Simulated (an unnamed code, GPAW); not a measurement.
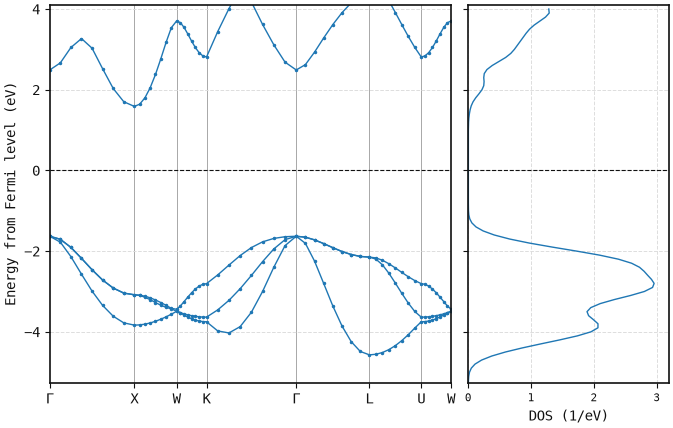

Band structure and density of states. Energies are counted from the Fermi level. The path runs straight from each named point to the next. The DOS curve is built from the levels of the k mesh with Gaussians 0.55 eV wide, which also blur the band edges; ripples of that width can come from the mesh.

Which system does the plot belong to?
A. CsCl-type MnAu, space group Pm-3m, 2 atoms in the cell (cubic a = 3.208 Å); PBEsol+U
B. zincblende CuI, space group F-43m (No. 216), 2 atoms in the primitive cell (cubic a = 6.063 Å); PBEsol
C. antifluorite-type Li₂S, space group Fm-3m, 3 atoms in the primitive cell (cubic a = 5.689 Å); PBEsol

Answer. C. The material is gapped. The gap along this path is 3.22 eV and indirect, from the valence-band top at Γ to the conduction-band bottom at X; the smallest direct gap is 4.12 eV, at Γ. Three bands meet at the valence-band top at Γ: it is triply degenerate (spin aside). The direct gaps are 5.62 eV at U, 7.15 eV at W and 5.62 eV at K. A face-centred cubic lattice: the path Γ–X–W–K–Γ–L–U–W runs through the special points of its Brillouin zone.

Level of theory: PBEsol, PAW data sets made for the crystal, no spin polarisation, no spin-orbit coupling, 8×8×8 k mesh, Fermi-Dirac smearing of 0.05 eV; code unnamed.

LDA, GGA and most meta-GGA functionals understate gaps.

Wall time of the runs: PBEsol band structure in the unnamed code (2 runs, 2 to 3 atoms), 2.7 to 31 s each on 1 to 2 threads. They ran on Arm Neoverse V1 or Arm Neoverse V2. Each time covers all that its run computed. The hosts were shared with other jobs. The unnamed code was a development build.
